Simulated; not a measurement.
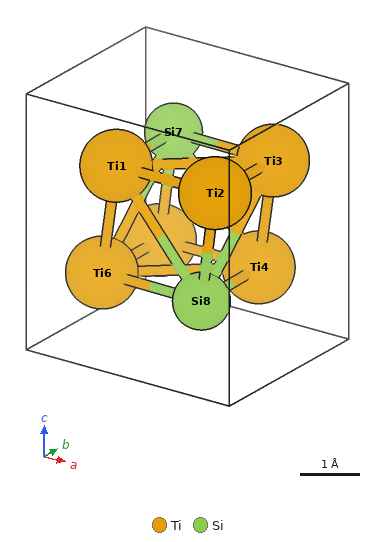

*The structure (ball-and-stick view of the cell of the calculation, seen slightly off an axis; atoms are numbered from 1 in the order of the input). An atom can appear more than once, as a periodic image.*

# Ti$_{3}$Si: phonon calculation

System: Ti$_{3}$Si (P6₃/mmc, 8 atoms in the cell).
Method: DFT PBEsol, scalar-relativistic, plane waves, PAW, no spin polarisation.

The structure derives from a Materials Project entry. It belongs to a series of runs on one base structure; here: phonon dispersion, density of states and thermodynamics. Figures and captions count atoms from 1; the log counts them from 0 in places.

**Input**
```yaml
crystal:
  lattice:
    - [5.5798487606, 0.0, 0.0]
    - [-2.7899243803, 4.832290776, 0.0]
    - [0.0, 0.0, 4.4880980615]
  atoms:
    - { symbol: Ti, position: [0.3426840011, 0.1713420006, 0.75] }
    - { symbol: Ti, position: [0.8286579994, 0.1713420006, 0.75] }
    - { symbol: Ti, position: [0.8286579994, 0.6573159989, 0.75] }
    - { symbol: Ti, position: [0.6573159989, 0.8286579994, 0.25] }
    - { symbol: Ti, position: [0.1713420006, 0.8286579994, 0.25] }
    - { symbol: Ti, position: [0.1713420006, 0.3426840011, 0.25] }
    - { symbol: Si, position: [0.3333333333, 0.6666666667, 0.75] }
    - { symbol: Si, position: [0.6666666667, 0.3333333333, 0.25] }
basis:
  ecutwfc: 420
kpoints:
  mp_grid: { grid: [6, 6, 8] }
hamiltonian:
  xc: pbesol
scf:
  occupations: { method: fermi_dirac, width: 0.15 }
output:
  eigenvalues: true
phonons:
  method: dfpt
  eigenvectors: true
  qmesh: [2, 2, 2]
  temperatures: { t_max: 1000, t_step: 100 }
  qpath:
    path:
      - [[0.0, 0.0, 0.0], [0.5, 0.0, 0.0], [0.33333333, 0.33333333, 0.0], [0.0, 0.0, 0.0], [0.0, 0.0, 0.5], [0.5, 0.0, 0.5], [0.33333333, 0.33333333, 0.5], [0.0, 0.0, 0.5]]
      - [[0.5, 0.0, 0.5], [0.5, 0.0, 0.0]]
      - [[0.33333333, 0.33333333, 0.5], [0.33333333, 0.33333333, 0.0]]
    npoints: 8
```

Hardware: 4 threads of Arm Neoverse V1, 24 GiB of memory available, shared host.

Command:
```bash
dft run input.yaml --threads 4 --pin off --max-ram 12288MiB --backend cpu --events-out ev --progress --plain --runs-dir out
```

**The program's output**
```
Warning: phonons: the dynamical matrix that this run interpolates holds no multipole term above the dipole-dipole one, and a site of this crystal is no centre of inversion, so its interpolated transverse optical and acoustic branches and sound speeds can stay off near Gamma, and the density of states and the thermodynamics with them. What a run solves at a wave vector of phonons.qpoints, Gamma apart, where the deck admits one, is free of this, and under fd what a larger phonons.supercell samples
band count auto-derived: 49 (N_el = 80.0; filled up to band 40; 48 by the electrons, moments and atoms)
Engine: dft, aarch64-unknown-linux-gnu
Pseudopotentials: kind: paw
Pseudopotential: Ti, paw, valence charge 12, recommended cutoff 420 eV (normal), Ti.paw
Pseudopotential: Si, paw, valence charge 4, recommended cutoff 420 eV (normal), Si.paw
Functional definition: PBEsol
  exchange = pbesol_x
  correlation = pbesol_c
Crystal: 8 atoms, lattice volume = 121.015 Å³
Basis set: ecut = 420 eV, 2355 PW (Γ), exchange–correlation on 80×80×60 points (8 copies of the dense FFT grid, shifted against one another)
Bands: 49, of which v1, the nominal top of the filled ones, is band 40 counted from 1 (39 counted from 0)
Symmetry: 24 space group operations
k-points: 35 of 288
Non-local potential: Ti, projectors of the file, l = 0: 3, l = 1: 2, l = 2: 3, l = 3: 1
Non-local potential: Si, projectors of the file, l = 0: 2, l = 1: 2, l = 2: 2
PAW form: soft (Blöchl's): semilocal exchange-correlation on the pseudo side does not see the compensation charge
PAW frozen core: Ti, regenerated for the run's functional, and the local potential with it (the file was generated under x = pbe(κ = 0.804, μ = 0.2195149727645171), c = pbe(β = 0.06672455060314922))
PAW frozen core: Si, regenerated for the run's functional, and the local potential with it (the file was generated under x = pbe(κ = 0.804, μ = 0.2195149727645171), c = pbe(β = 0.06672455060314922))
PAW one-centre angular grid: Ti, 590 points (default); XC on 64 Gauss nodes
PAW one-centre angular grid: Si, 110 points (default); XC on 64 Gauss nodes
Initial density: superposition of atomic densities (neutral atoms: chi_scale 0, normalization atom), corrected by the library's trained network
Initial wavefunctions: pseudopotential atomic-orbital guess
Functional: x = pbesol(κ = 0.804, μ = 0.12345679012345678), c = pbesol(β = 0.046)
SCF iter   1: F=—  HF=-16090.792379 eV  |F-HF|=—  |Δ(HF+E_count)|=         —  Δρ=6.86e-3  dr2=4.37e-2  ethr=1.77e-3  ⟨swp⟩=6.3  Hψ=6742  notcnv=0
preconditioner: auto → Kerker (q_TF=auto, 2.546 Å⁻¹)  [metal: Δε(μ)=0.012 eV  Ē_g=3.905 eV  σ=0.150 eV  W_gap=0.02  n_scr=26 (ndim 8)  ℏωp=19.1 eV  f_vac=0.000  D(μ)=7.11/eV (n_scr^D=70)]
SCF iter   2: F=—  HF=-16090.778266 eV  |F-HF|=—  |Δ(HF+E_count)|=   1.41e-2  Δρ=3.15e-3  dr2=1.04e-2  ethr=5.46e-5  ⟨swp⟩=2.5  Hψ=3092  notcnv=0
SCF iter   3: F=—  HF=-16090.775443 eV  |F-HF|=—  |Δ(HF+E_count)|=   2.82e-3  Δρ=6.79e-4  dr2=8.20e-4  ethr=1.30e-5  ⟨swp⟩=2.7  Hψ=3209  notcnv=0
SCF iter   4: F=—  HF=-16090.775268 eV  |F-HF|=—  |Δ(HF+E_count)|=   1.76e-4  Δρ=1.64e-4  dr2=4.40e-5  ethr=1.03e-6  ⟨swp⟩=2.0  Hψ=2288  notcnv=0
SCF iter   5: F=—  HF=-16090.775254 eV  |F-HF|=—  |Δ(HF+E_count)|=   1.41e-5  Δρ=3.44e-5  dr2=1.43e-6  ethr=5.50e-8  ⟨swp⟩=3.0  Hψ=3838  notcnv=0
SCF iter   6: F=—  HF=-16090.775250 eV  |F-HF|=—  |Δ(HF+E_count)|=   3.11e-6  Δρ=1.03e-5  dr2=1.35e-7  ethr=1.79e-9  ⟨swp⟩=2.0  Hψ=2318  notcnv=0
SCF iter   7: F=—  HF=-16090.775250 eV  |F-HF|=—  |Δ(HF+E_count)|=   2.95e-8  Δρ=2.10e-6  dr2=6.17e-9  ethr=1.68e-10  ⟨swp⟩=2.0  Hψ=2337  notcnv=0
SCF iter   8: F=—  HF=-16090.775250 eV  |F-HF|=—  |Δ(HF+E_count)|=   1.72e-9  Δρ=5.98e-7  dr2=3.00e-10  ethr=7.72e-12  ⟨swp⟩=2.0  Hψ=3022  notcnv=0
SCF iter   9: F=—  HF=-16090.775250 eV  |F-HF|=—  |Δ(HF+E_count)|=  1.36e-10  Δρ=1.36e-7  dr2=2.19e-11  ethr=1.00e-12  ⟨swp⟩=2.3  Hψ=3010  notcnv=0
SCF iter  10: F=-16090.775250 eV  HF=-16090.775250 eV  |F-HF|=3.64e-12  |Δ(HF+E_count)|=  7.28e-12  Δρ=2.52e-8  dr2=5.37e-13  ethr=1.00e-12  ⟨swp⟩=5.7  Hψ=7047  notcnv=0
SCF 1 converged in 10 iterations: F = -16090.775250 eV  dr2 = 5.37e-13
  greatest PAW one-centre occupation: 0.999 electrons in one spin orbital (limit 2), on the Ti atom at site 5 (counted from 0), in its partial waves of l = 0
Initial density: read from a saved state, or passed on in memory by an earlier SCF of this step, an earlier step, the calling program or the single point that the run made first
iter 1 solved again at ethr=4.97e-7 eV; its pass at ethr=3.10e-3 eV (dr2=3.98e-4 eV) is discarded
SCF iter   1: F=—  HF=-16090.775250 eV  |F-HF|=—  |Δ(HF+E_count)|=         —  Δρ=6.15e-7  dr2=3.16e-10  ethr=4.97e-7  ⟨swp⟩=3.5  Hψ=10789  notcnv=0
eigensolver tolerance schedule: the retry pair's looser diagonalisation over-reported the residual by 1256220.23 of it (diagonalisation noise at an unbounded share of the residual, at the tolerance the schedule requests for it); recorded, not acted on — ethr = c·dr2/N_el stays at c = 1.0e-1
preconditioner: auto → Kerker (q_TF=auto, 2.546 Å⁻¹)  [metal: Δε(μ)=0.004 eV  Ē_g=3.872 eV  σ=0.150 eV  W_gap=0.01  n_scr=26 (ndim 8)  ℏωp=19.1 eV  f_vac=0.000  D(μ)=7.29/eV (n_scr^D=70)]
SCF iter   2: F=—  HF=-16090.775250 eV  |F-HF|=—  |Δ(HF+E_count)|=   6.04e-7  Δρ=3.11e-7  dr2=6.91e-11  ethr=1.00e-12  ⟨swp⟩=4.3  Hψ=4622  notcnv=0
SCF iter   3: F=—  HF=-16090.775250 eV  |F-HF|=—  |Δ(HF+E_count)|=  3.64e-12  Δρ=2.01e-7  dr2=3.02e-11  ethr=1.00e-12  ⟨swp⟩=1.0  Hψ=1715  notcnv=0
iter 4 did not close the SCF: its close was put off for the readings that it lacked (scf_convergence_deferred on its scf_iter line)
SCF iter   4: F=-16090.775250 eV  HF=-16090.775250 eV  |F-HF|=1.82e-12  |Δ(HF+E_count)|=  5.46e-12  Δρ=1.06e-7  dr2=9.28e-12  ethr=1.00e-12  ⟨swp⟩=1.0  Hψ=1715  notcnv=0
iter 5 did not close the SCF: its close was put off for the readings that it lacked (scf_convergence_deferred on its scf_iter line)
SCF iter   5: F=-16090.775250 eV  HF=-16090.775250 eV  |F-HF|=1.82e-12  |Δ(HF+E_count)|=  5.46e-12  Δρ=7.41e-8  dr2=4.59e-12  ethr=1.00e-12  ⟨swp⟩=1.0  Hψ=1715  notcnv=0
iter 6 did not close the SCF: its close was put off for the readings that it lacked (scf_convergence_deferred on its scf_iter line)
SCF iter   6: F=-16090.775250 eV  HF=-16090.775250 eV  |F-HF|=7.28e-12  |Δ(HF+E_count)|=  7.28e-12  Δρ=4.68e-8  dr2=1.85e-12  ethr=1.00e-12  ⟨swp⟩=1.0  Hψ=1715  notcnv=0
iter 7 did not close the SCF: its close was put off for the readings that it lacked (scf_convergence_deferred on its scf_iter line)
SCF iter   7: F=-16090.775250 eV  HF=-16090.775250 eV  |F-HF|=0.00e0  |Δ(HF+E_count)|=  7.28e-12  Δρ=3.11e-8  dr2=8.16e-13  ethr=1.00e-12  ⟨swp⟩=1.0  Hψ=1715  notcnv=0
SCF iter   8: F=-16090.775250 eV  HF=-16090.775250 eV  |F-HF|=1.82e-12  |Δ(HF+E_count)|=  7.28e-12  Δρ=1.53e-8  dr2=1.98e-13  ethr=1.00e-12  ⟨swp⟩=1.1  Hψ=3625  notcnv=0
SCF 2 converged in 8 iterations: F = -16090.775250 eV  dr2 = 1.98e-13
phonons: the bands overlap, so this run is a metal and interpolates without the dipole-dipole term. If the crystal is really an insulator or semiconductor, its LO-TO splitting is missing
NSCF: frozen V_eff on 35 k-points
NSCF: frozen V_eff on 100 k-points
DFPT response loops at q = (0, 0, 0) (fractional): preconditioner auto → Kerker (q_TF=auto, 2.546 Å⁻¹) (partly filled bands, converged f_vac=0.000); β = 1.00, the filter's whole step (`scf.mixing.beta` (0.50) is not read by the response loops under this deck's `scf.mixing.preconditioner`; to damp them name `kerker` or `kerker_dos`, under which they read `scf.mixing.beta`, and type it under 1.00, their step now; both keys bind the ground state too); Broyden in place of MSR1
NSCF: frozen V_eff on 200 k-points
DFPT response loops at q = (0, 0, -0.5) (fractional): mixed as the last ones told, above
NSCF: frozen V_eff on 200 k-points
DFPT response loops at q = (0, -0.5, 0) (fractional): mixed as the last ones told, above
NSCF: frozen V_eff on 200 k-points
DFPT response loops at q = (0, -0.5, -0.5) (fractional): mixed as the last ones told, above
SCF converged after 10 iterations
Free energy (F): -16090.775250 eV
Harris-Foulkes:  -16090.775250 eV  (|F-HF|=3.64e-12)
Internal energy: -16090.205945 eV  (E = F + TS)
E sigma→0 (E₀):  -16090.490598 eV
Entropy (-TS):   -0.569305 eV (-71.163 meV/atom)
Fermi energy:    14.060377 eV
--- Per-component energies (eV) ---
  E_band       = -815.870449
  E_kinetic    = 1731.790218
  E_local      = -5129.916049  (includes V_loc(G=0)·N_el)
  E_nonlocal   = 108.993287
  E_hartree    = 2169.067369
  E_xc         = -696.837718
  E_vxc        = -832.453464  (∫ρ·V_xc dr)
  E_paw        = -7135.681482  (= ΣΔE_a)
  E_vpaw       = -1032.419902  (= ΣTr[D̂ρ^β])
  E_aug_tail   = 0.000690  (compensation charges beyond the density's cutoff)
  E_ewald      = -7138.521687
  E_core_change = 0.899427  (= ΣΔE_core)
  E_smearing   = -0.569305  (= −TS)
  E_closure    = -0.000000  (closes the sum)
  Σ components = -16090.775250   (vs F -16090.775250, Δ=0.00e0)
--- Band table (eV; the first three rows and the last of 35) ---
  k-point 0: bands = ["-42.3131", "-42.1745", "-42.1697", "-42.1697", "-42.1037", "-42.1037", "-19.0174", "-19.0025", "-18.8540", "-18.8540", "-18.8429", "-18.7725", "-18.7725", "-18.7314", "-18.7314", "-18.5805", "-18.4249", "-18.4249", "-18.3474", "-18.3441", "-18.2259", "-18.2259", "-18.2184", "-18.2184", "4.3290", "6.3440", "10.4811", "10.8195", "10.8195", "11.1366", "11.1366", "11.3007", "11.8768", "12.2448", "12.3269", "12.3269", "12.6848", "12.6848", "13.3802", "13.8472", "14.5678", "14.5678", "14.6262", "14.6731", "14.6731", "15.8938", "15.8938", "16.0139", "16.2442"]
  k-point 1: bands = ["-42.3079", "-42.1798", "-42.1672", "-42.1672", "-42.1062", "-42.1062", "-19.0149", "-18.9976", "-18.8921", "-18.8921", "-18.8305", "-18.7952", "-18.7952", "-18.6776", "-18.6776", "-18.5716", "-18.4163", "-18.4163", "-18.3693", "-18.3533", "-18.2260", "-18.2260", "-18.2194", "-18.2194", "4.4327", "6.3001", "10.5565", "10.8490", "10.8490", "10.9186", "11.2547", "11.2547", "11.7008", "12.3940", "12.3940", "12.5439", "12.5439", "12.5844", "13.4283", "13.9398", "14.5112", "14.5112", "14.7094", "14.7094", "14.7225", "15.8763", "15.9356", "15.9356", "16.1384"]
  k-point 2: bands = ["-42.2929", "-42.1950", "-42.1600", "-42.1600", "-42.1133", "-42.1133", "-19.0082", "-18.9892", "-18.9379", "-18.9379", "-18.8480", "-18.8480", "-18.7892", "-18.5872", "-18.5872", "-18.5464", "-18.4308", "-18.4033", "-18.4033", "-18.3793", "-18.2268", "-18.2268", "-18.2221", "-18.2221", "4.7237", "6.1687", "10.3651", "10.4848", "10.9452", "10.9452", "11.5843", "11.5843", "11.6588", "12.2161", "12.2161", "12.5738", "12.5738", "13.0245", "13.5141", "14.0642", "14.3601", "14.3601", "14.6716", "14.6716", "15.0052", "15.5813", "15.9236", "15.9236", "15.9252"]
  k-point 34: bands = ["-42.2074", "-42.2074", "-42.1738", "-42.1738", "-42.1367", "-42.1367", "-18.9253", "-18.9253", "-18.8429", "-18.8429", "-18.7645", "-18.7645", "-18.6383", "-18.6383", "-18.6365", "-18.6365", "-18.4969", "-18.4969", "-18.3863", "-18.3863", "-18.3658", "-18.3658", "-18.2629", "-18.2629", "6.1525", "6.1525", "9.2738", "9.2738", "10.3285", "10.3285", "11.7746", "11.7746", "12.0946", "12.0946", "13.3987", "13.3987", "13.4666", "13.4666", "13.6563", "13.6563", "14.4413", "14.4413", "14.7553", "14.7553", "14.8812", "14.8812", "15.3805", "15.3805", "15.7285"]
--- Phonons (Γ-DFPT): 4 representative perturbations + reference (Σ response iterations 12) ---
  ASR residual: 1.452e-3 → 0.000e0 eV/Å²; symmetrization residual: 2.936e-6 eV/Å²
  ASR residual per site (eV/Å²): 1.36e-3 1.36e-3 1.45e-3 1.36e-3 1.36e-3 1.45e-3 9.10e-6 9.10e-6
  Γ frequencies (cm⁻¹): 0.00 0.00 0.00 84.45 84.45 138.99 138.99 146.70 193.87 193.87 204.90 249.36 249.36 263.36 263.36 275.89 280.89 288.13 296.26 296.26 296.66 317.77 319.79 319.79
--- Phonons (arbitrary-q DFPT): 4 irreducible q on the 2×2×2 mesh ---
  q = [0.0000, 0.0000, 0.0000] (star 1, of the zone-centre solve; hermiticity 5.87e-7, symmetrization 5.58e-8): 0.00 0.00 0.00 84.45 84.45 138.99 138.99 146.70 193.87 193.87 204.90 249.36 249.36 263.36 263.36 275.89 280.89 288.13 296.26 296.26 296.66 317.77 319.79 319.79
  q = [0.0000, 0.0000, -0.5000] (star 1, 4 solved perturbations in 265 linear systems a pass and spin channel, the states on 100 of 288 k-point pairs; hermiticity 6.87e-7, symmetrization 4.98e-8): 110.87 110.87 110.87 110.87 194.72 194.72 204.50 204.50 204.50 204.50 214.58 214.58 229.65 229.65 229.65 229.65 254.36 254.36 313.28 313.28 317.76 317.76 317.76 317.76
  q = [0.0000, -0.5000, 0.0000] (star 3, 9 solved perturbations in 690 linear systems a pass and spin channel, the states on 100 of 288 k-point pairs; hermiticity 4.36e-7, symmetrization 1.64e-13): -45.22 107.96 119.34 129.45 159.18 170.23 187.00 187.34 188.52 201.05 217.46 223.94 228.77 230.45 237.38 262.04 263.19 263.43 289.52 298.34 306.68 306.94 310.78 320.79
  q = [0.0000, -0.5000, -0.5000] (star 3, 9 solved perturbations in 690 linear systems a pass and spin channel, the states on 100 of 288 k-point pairs; hermiticity 4.37e-7, symmetrization 8.09e-13): 121.21 121.21 139.21 139.21 146.05 146.05 190.18 190.18 192.78 192.78 206.62 206.62 243.62 243.62 260.38 260.38 262.49 262.49 298.79 298.79 316.23 316.23 317.49 317.49
  sum rule: each row above includes the acoustic sum rule's correction from the zone centre's row sums; it moved no ω² by more than (2.87 cm⁻¹)²
  mesh force constants: q→R imaginary residual 7.89e-18; ASR residual 1.452e-3 → 0.000e0 eV/Å²; symmetrization residual 1.243e-14 eV/Å²
  interpolated dispersion: 75 rows × 24 modes
  density of states and harmonic sums: on the 14×14×14 q-mesh, interpolated from the force constants of a 2×2×2 supercell (no non-analytic term)
  largest difference from the sums on the solved wave vectors: F 1.41e-1 eV, S 1.94e-4 and C_V 5.30e-5 eV/K
  zero-point energy: 0.327985 eV/cell   skipped modes (ω ≤ 0): 34, of them read as no rigid motion or as one in doubt: 31 (1.345e-1 modes/cell left out, lowest -50.82 cm⁻¹)   left out of the sums: 5.65e-3 of the cell's modes: C_V's classical limit lies that fraction below 3 k_B per atom; for a crystal, a wire or a layer, F and S can be off by more, and a phonons.interpolated_qmesh denser along its periods is the remedy for the sampling
```

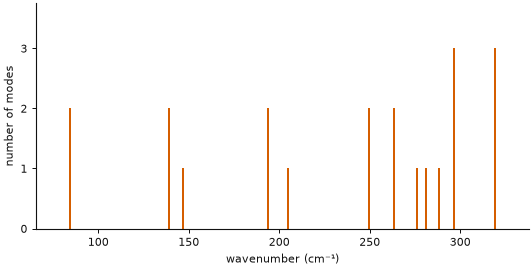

*Optical phonons at the zone centre (no LO–TO term); neighbouring modes closer than 3 cm⁻¹ are counted in one stick.*

21 modes from 84 to 320 cm⁻¹, none imaginary.

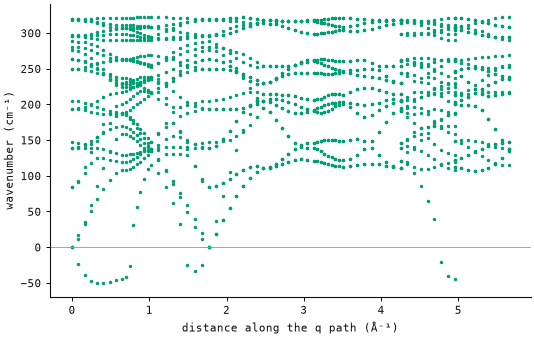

*Phonon frequencies along the path of the input (imaginary ones negative).*

The highest is 322 cm⁻¹; the lowest is 50i cm⁻¹, so the structure is dynamically unstable.

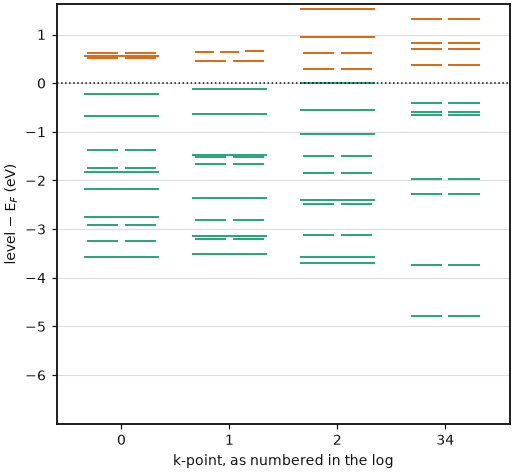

*Kohn–Sham levels near the Fermi level (dotted) at the few k-points that the log prints; levels within 0.02 eV of each other stand side by side.*

The system is metallic on the full mesh.

**Results in brief**

```csv
quantity,value
outcome,converged
space group (tolerance 0.01 Å),P6₃/mmc (194)
electrons treated,80
free energy,−16090.7753 eV
Fermi energy,14.060 eV
gap on the k-point mesh,none (metallic)
wall time,8 min (CPU time 31 min)
peak memory,2 GiB
```

**Remarks**

Results are sensitive to the k-point mesh.
